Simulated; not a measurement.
**CoMo$_{2}$S$_{4}$: density, localisation and related maps**

```
Co S Mo
1.0
     7.48724    0.00000   10.46100
     0.00000   -3.32041    0.00000
     2.88858    0.00000   -5.23050
Co S Mo
2 8 4
Direct
  0.00000 0.00000 0.00000
  0.50000 0.50000 0.00000
  0.36220 0.00000 0.02280
  0.86220 0.50000 0.02280
  0.13780 0.50000 0.97720
  0.63780 0.00000 0.97720
  0.10450 0.00000 0.44110
  0.60450 0.50000 0.44110
  0.39550 0.50000 0.55890
  0.89550 0.00000 0.55890
  0.25690 0.00000 0.30950
  0.75690 0.50000 0.30950
  0.24310 0.50000 0.69050
  0.74310 0.00000 0.69050
```

Space group C2/m; not relaxed (largest force 1.1 eV/Å); computed pressure about −9 GPa in this cell; computed without spin polarisation.

These are results of DFT, PAW plane waves, r2SCAN, not measurements.

In a PAW calculation such maps are meaningful between the atoms, not at the nuclei.

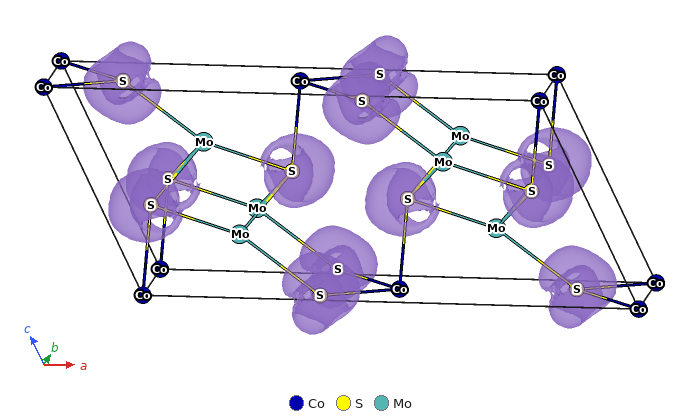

Figure 1. Isosurface of the ELF at 0.8 (purple), seen at an oblique angle. Only the valence region is drawn (cores and ρ < 0.01 e/Å³ removed). Sticks mark near contacts.

**What do the ELF domains correspond to?**

At this value the surface marks out eight regions wrapped around S (the valence shell of each), counted in one cell of 14 atoms. Regions shared between cells count once. Along the contacts the grid gives the following. Co–S (2.39 Å): the ELF peaks at about 0.85 in the valence shell of S, 0.8 Å from its nucleus, and is about 0.45 at the midpoint. Mo–S (2.41 Å): the ELF peaks at about 0.80 in the valence shell of S, 0.8 Å from its nucleus, and is about 0.35 at the midpoint.

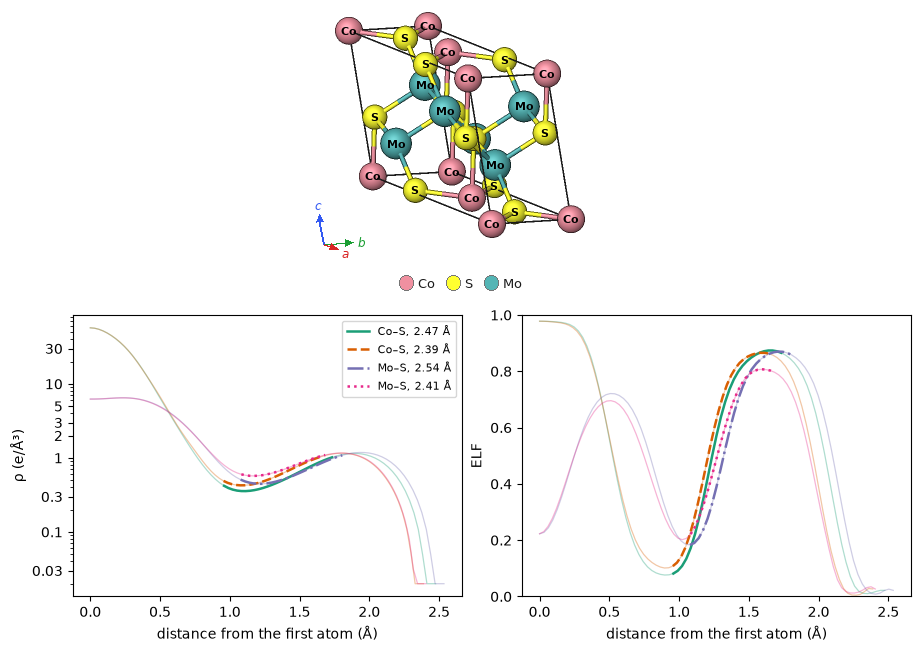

Figure 2. Valence charge density (pseudo) and electron localisation function along straight lines between neighbouring atoms. Thin, pale parts lie inside the atomic spheres. The structure is drawn too.

**What can be read from the curves?**

Co–S (2.47 Å): the density is about 0.39 e/Å³ at the midpoint; the ELF peaks at about 0.85 in the valence shell of S, 0.8 Å from its nucleus, and is about 0.50 at the midpoint.
Co–S (2.39 Å): ρ at the midpoint is about 0.45 e/Å³; the ELF peaks at about 0.85 in the valence shell of S, 0.8 Å from its nucleus, and is about 0.45 at the midpoint.
Mo–S (2.54 Å): the density is about 0.45 e/Å³ at the midpoint; the ELF peaks at about 0.85 in the valence shell of S, 0.8 Å from its nucleus, and is about 0.40 at the midpoint.
Mo–S (2.41 Å): ρ is about 0.58 e/Å³ halfway; the ELF peaks at about 0.80 in the valence shell of S, 0.8 Å from its nucleus, and is about 0.35 at the midpoint.

**How much charge does the calculation move between the atoms?**

Electrons move from Co and Mo towards S. Bader charges: Co +0.74, S −0.86 to −0.77 and Mo +1.26 e.

**Does the calculation make it a metal, or give it a gap?**

It has no gap at the Fermi level in this calculation; for some compounds with open d or f shells that is a failure of the functional, or of the magnetic order tried, and not a property.

The run behind this (7 atoms in its input) took 70 s on one thread of Intel Xeon 6975P-C (Granite Rapids), with a peak memory of 0.82 GiB. The command was `dft run input.yaml --threads 1 --pin off --max-ram 2560MiB --backend cpu --events-out ev --progress --plain --runs-dir out`. The host was shared with other jobs. The program was a development build.
